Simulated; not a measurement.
HfRu: several calculations on one system

### One mode

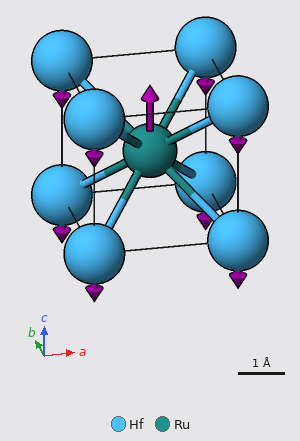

One vibrational mode of crystalline HfRu at the zone centre. The purple arrows give the relative displacements of the atoms. Style: ball-and-stick. Shown: the cell of the calculation, from a free direction.

Theory: DFT PBEsol, scalar-relativistic, plane waves, PAW. Settings: plane-wave cutoff 420 eV; k-point mesh 14 × 14 × 14; occupations fermi dirac; smearing width 0.15 eV; no spin polarisation.

The frequencies depend somewhat on the k-mesh and the smearing.

Give the symmetry, activity and frequency of this mode.

Answer. This is the T₁u mode (triply degenerate; one member of the set is drawn) at 21.0 meV, the only optical level, infrared-active by symmetry. The Ru sublattice moves against the Hf sublattice, along c; the kinetic energy is shared as Ru 64 %, Hf 36 %. In this calculation the crystal has no gap, so free carriers would screen its infrared response.

### One mode

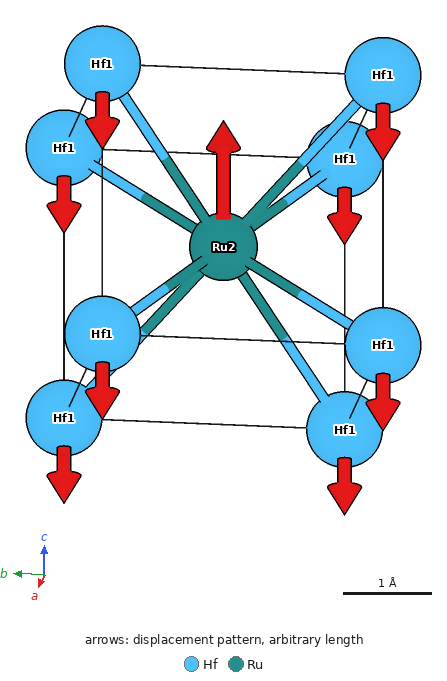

One vibrational mode of crystalline HfRu at 1.02 times its rest volume at the zone centre. The red arrows give the relative displacements of the atoms. A ball-and-stick model of the cell of the calculation, seen from a free direction.

Level of theory: DFT PBEsol, scalar-relativistic, plane waves, PAW. Settings: plane-wave cutoff 420 eV; k-point mesh 14 × 14 × 14; occupations fermi dirac; smearing width 0.15 eV; no spin polarisation.

The frequencies depend somewhat on the k-mesh and the smearing.

Q: Describe the mode and give its frequency.

A: This is the T₁u mode (triply degenerate; one member of the set is drawn) at 162 cm⁻¹, the only optical level, infrared-active by symmetry. The Ru sublattice moves against the Hf sublattice, along c; the kinetic energy is shared as Ru 64 %, Hf 36 %. In this calculation the crystal has no gap, so free carriers would screen its infrared response.

### Softest mode

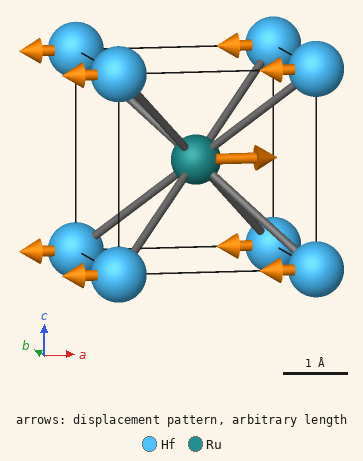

The lowest optical mode of crystalline HfRu relaxed at 8 GPa, space group Pm-3m (No. 221), at the zone centre. The orange arrows give the relative displacements of the atoms. A ball-and-stick model of the cell of the calculation, seen slightly off an axis.

The calculation used DFT PBEsol, scalar-relativistic, plane waves, PAW. Settings: plane-wave cutoff 420 eV; k-point mesh 14 × 14 × 14; occupations fermi dirac; smearing width 0.15 eV; target pressure 8 GPa; no spin polarisation.

The frequencies depend somewhat on the k-mesh and the smearing.

**Is the structure stable against all modes at this point?**

Yes: this softest mode has a real frequency, and so have all others here. That speaks for this wave vector alone: the rest of the zone isn't judged here. This is the T₁u mode (triply degenerate; one member of the set is drawn) at 184 cm⁻¹, the only optical level, infrared-active by symmetry. The Ru sublattice moves against the Hf sublattice, along a; the kinetic energy is shared as Ru 64 %, Hf 36 %. In this calculation the crystal has no gap, so free carriers would screen its infrared response.

### Softest mode

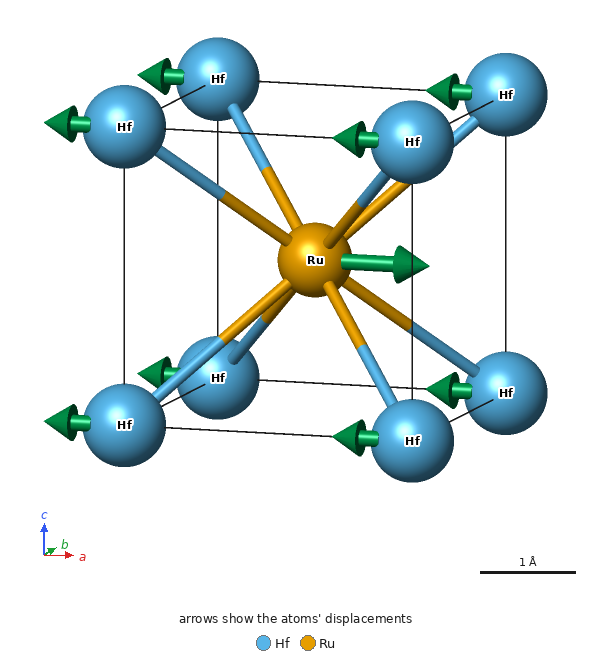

The lowest optical mode of solid HfRu at 0.98 times its rest volume, space group Pm-3m (No. 221), at the zone centre. The green arrows give the relative displacements of the atoms. The picture is a ball-and-stick view of the cell of the calculation, seen slightly off an axis.

All numbers below come from DFT PBEsol, scalar-relativistic, plane waves, PAW.

Input
```yaml
crystal:
  lattice:
    - [3.1874161681, 0.0, 0.0]
    - [0.0, 3.1874161681, 0.0]
    - [0.0, 0.0, 3.1874161681]
  atoms:
    - { symbol: Hf, position: [0.0, 0.0, 0.0] }
    - { symbol: Ru, position: [0.5, 0.5, 0.5] }
basis:
  ecutwfc: 420
kpoints:
  mp_grid: { grid: [14, 14, 14] }
hamiltonian:
  xc: pbesol
scf:
  occupations: { method: fermi_dirac, width: 0.15 }
output:
  eigenvalues: true
phonons:
  method: dfpt
  eigenvectors: true
```

Launched with:
```bash
dft run input.yaml --threads 1 --pin off --max-ram 3072MiB --backend cpu --events-out ev --progress --plain --runs-dir out
```

The frequencies depend somewhat on the k-mesh and the smearing.

Is the structure stable against all modes at this point?

Yes: this softest mode has a real frequency, and so have all others here. That speaks for this wave vector alone: the rest of the zone isn't judged here. This is the T₁u mode (triply degenerate; one member of the set is drawn) at 22.0 meV, the only optical level, infrared-active by symmetry. The Ru sublattice moves against the Hf sublattice, along a; the kinetic energy is shared as Ru 64 %, Hf 36 %. In this calculation the crystal has no gap, so free carriers would screen its infrared response.

Cost: 4 timed runs behind this (PBEsol phonon) needed 67 to 77 s of wall time each, on one thread of Arm Neoverse V2. The hosts were shared, so the times are rough. The program was a development build.
